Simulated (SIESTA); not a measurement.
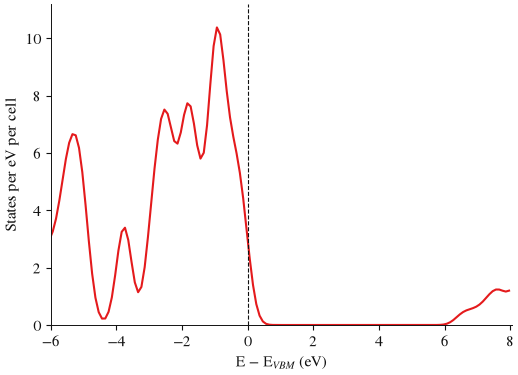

Density of states. Energies are counted from the top of the valence band. The DOS curve is built from the levels of the k mesh with Gaussians 0.55 eV wide, which also blur the band edges; ripples of that width can come from the mesh.

System: SiO$_{2}$, space group R32 (No. 155), 9 atoms in the primitive cell.

```xyz
9
Lattice="3.9756 2.2953 2.6165 -3.9756 2.2953 2.6165 0.0000 -4.5906 2.6165" Properties=species:S:1:pos:R:3 pbc="T T T"
Si   -0.8574   -1.4851    3.9248
Si   -0.8574    1.4851    3.9248
Si    1.7148    0.0000    3.9248
O    -1.3237    2.2953    2.6165
O     2.6496   -0.0013    2.6165
O    -1.3259   -2.2940    2.6165
O     0.7574    1.3118    3.9248
O     0.7574   -1.3118    3.9248
O    -1.5148    0.0000    3.9248
```

SIESTA; PBEsol, PseudoDojo 0.4 standard (PBEsol files), DZP (energy shift 0.003 Ry) basis, no spin polarisation, no spin-orbit coupling, 5×5×5 k mesh, Fermi-Dirac smearing of 0.05 eV.

Metal or insulator, going by the density of states?

There is a gap; over the k points computed it is 6.40 eV (indirect; the smallest direct gap on the k mesh is 6.47 eV).

Where is the tallest peak of the filled states in the window?

Within the window shown, the tallest peak of the filled states lies 0.9 eV under the valence-band top, at about 10 states per eV and cell.

The basis of atomic orbitals isn't converged, which shifts gaps and empty levels. LDA, GGA and most meta-GGA functionals understate gaps. The cell is at 4 GPa in this functional and basis. The usual form of SiO2 is α-quartz.

Time and hardware: the PBEsol band structure behind this (9 atoms in its input) needed 91 s of wall time on one thread of Arm Neoverse V1. The command was `siesta SiO2.fdf > SiO2.out 2>&1`. The host was shared with other jobs.
